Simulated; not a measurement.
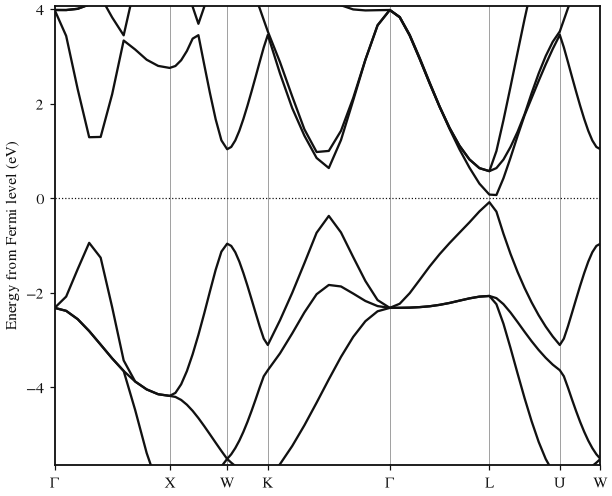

Band structure. Energies are counted from the Fermi level. The path runs straight from each named point to the next.

Which system does the plot belong to?
A. GaSe, space group R3m, 4 atoms in the primitive cell (a = 3.774 Å, c = 26.114 Å (hexagonal axes)); PBEsol
B. rocksalt GeSe, space group Fm-3m, 2 atoms in the primitive cell (cubic a = 5.617 Å); LDA
C. wurtzite CdSe, space group P6_3mc, 4 atoms in the cell (a = 4.300 Å, c = 7.020 Å (hexagonal axes)); PBEsol

B. A semiconductor. The gap along this path is 0.15 eV, from the valence-band top at L to the conduction-band bottom between L and U; the smallest direct gap, at L, is only slightly larger at 0.16 eV. At L the lowest conduction band lies only 0.01 eV higher. The top valence level at L is a single band, not degenerate (spin aside). The top valence band spans 4.1 eV and the lowest conduction band 3.9 eV. A face-centred cubic lattice: the path Γ–X–W–K–Γ–L–U–W runs through the special points of its Brillouin zone.

LDA, PAW data sets made for the crystal, collinear spin, ferromagnetic start that ends with little or no moment, no spin-orbit coupling, 8×8×8 k mesh.

Spin-orbit coupling is left out, which matters for Se and Ge. LDA, GGA and most meta-GGA functionals understate gaps. The cell is at −3 GPa in this functional. The usual form of GeSe is layered orthorhombic.

Wall-clock times: LDA band structure (2 atoms), 17 s on one thread; PBEsol band structure (2 runs, 4 atoms), 28 s to 2.7 min each on 2 threads. They ran on various Arm Neoverse and Intel Xeon processors. Launch command of the longest: `dft run input.yaml --threads 2 --pin off --max-ram 8192MiB --backend cpu --events-out ev --progress --plain --runs-dir out`. This isn't a like-for-like benchmark. The hosts were shared with other jobs. The program was a development build.
